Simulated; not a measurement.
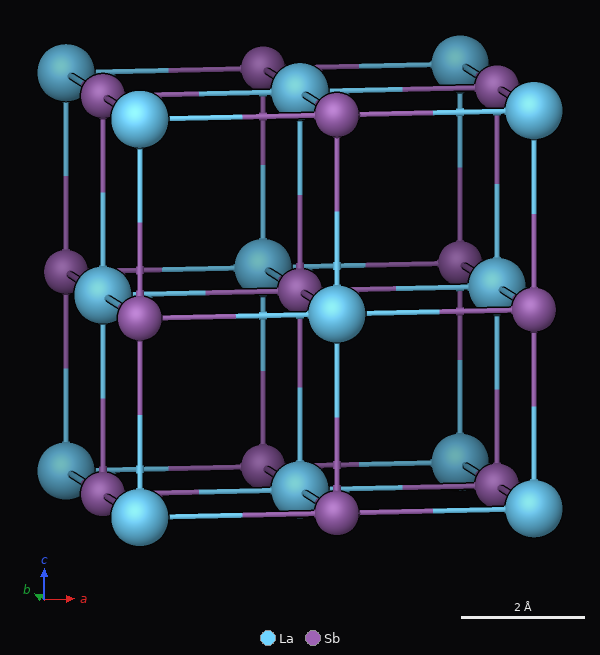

The starting point is crystalline LaSb (set up in Fm-3m). Style: ball-and-stick. Shown: the conventional cell (4 times the calculation's cell), slightly off an axis. Lengths and directions refer to the drawn axes.

Theory: DFT, r2SCAN, PAW with the program's default frozen-core files, scalar-relativistic. (plane-wave cutoff 500 eV; k-point mesh 9 × 9 × 9; occupations fermi dirac; smearing width 0.05 eV; no spin polarisation)

Change: All lengths are scaled by −0.7 % (volume −2.0 %), the atoms keeping their fractional coordinates. No relaxation follows.

### Predict the response.

It costs 2.6 meV per atom. Pressure: 0.0 GPa before, 1.2 GPa after. All forces vanish by symmetry. Some distances before and after: La–Sb 3.281 → 3.259 Å. The space group stays Fm-3m (No. 225).

Of two timed runs behind this (inputs of 2 atoms), the shorter needed 12 s of wall time and the longer 24 s, on one thread of Arm Neoverse V1. The hosts were shared, so the times are rough. The program was a development build.
